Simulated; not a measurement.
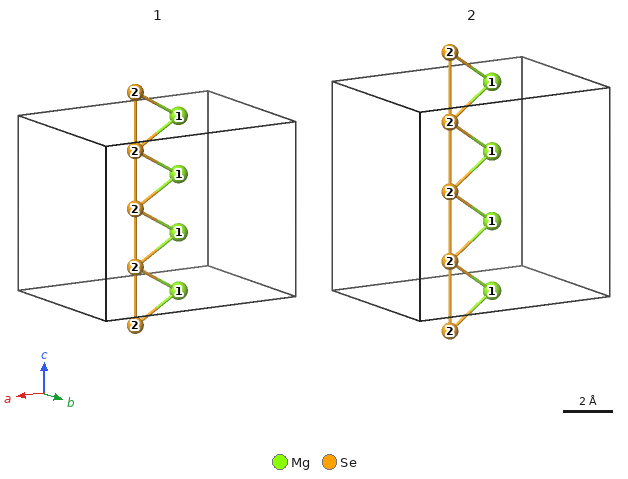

Two geometries of a wire of composition MgSe, drawn at one scale. One is the start of a relaxation, the other its converged end. Style: ball-and-stick. Shown: the 3 repeat of the cell, with the vacuum cut short, from a free direction.

Computed with an electronic-structure code, DFT PBE, scalar-relativistic, plane waves, PAW. (plane-wave cutoff 420 eV; k-point mesh 1 × 1 × 26; occupations gaussian; smearing width 0.05 eV; collinear spin; cell relaxed at fixed a, b, alpha, beta, gamma; force threshold 0.01 eV/Å; at most 45 steps)

> Which of the two is the end point?

Structure 2 is the relaxed one. Case: strip chain of atoms. The largest moves relative to the layer's centre, 0.028 Å, are those of Mg1 and Se2. By element the largest moves are Mg 0.028 Å, Se 0.028 Å. Along the periodic axis the drawn cell goes c 7.429 → 8.878 Å (+19.5 %). Some distances before and after: Mg1–Mg1 2.476 → 2.959 Å, Se2–Se2 2.476 → 2.959 Å, Mg1–Se2 2.440 → 2.525 Å. Bond angles that change, for instance: Mg1–Se2–Mg1 61.0° → 71.7°, Se2–Mg1–Se2 61.0° → 71.7°, Mg1–Se2–Se2 120.5° → 125.9°. The energy falls by 0.608 eV per cell of the calculation in 9 accepted moves (11 points after the start). Largest force component: 1.4 eV/Å at the start, 0.0072 eV/Å at the end. The SCF was repeated twice at an unchanged geometry on a basis and grid sized afresh for the cell, which shifted the energy by 4.1 meV per cell of the calculation at most. The program noted that the starting moments weren't kept. The run may lie on a higher electronic state than the lowest, so the end point isn't shown to be the ground-state structure.

The PBE cell relaxation behind this (2 atoms in its input) took 2.4 min (wall time) on 2 threads of Arm Neoverse V2, with a peak memory of 0.56 GiB. Command: `dft run input.yaml --threads 2 --pin off --max-ram 5120MiB --backend cpu --events-out ev --progress --plain --runs-dir out`. The host was shared, and the program was a development build.
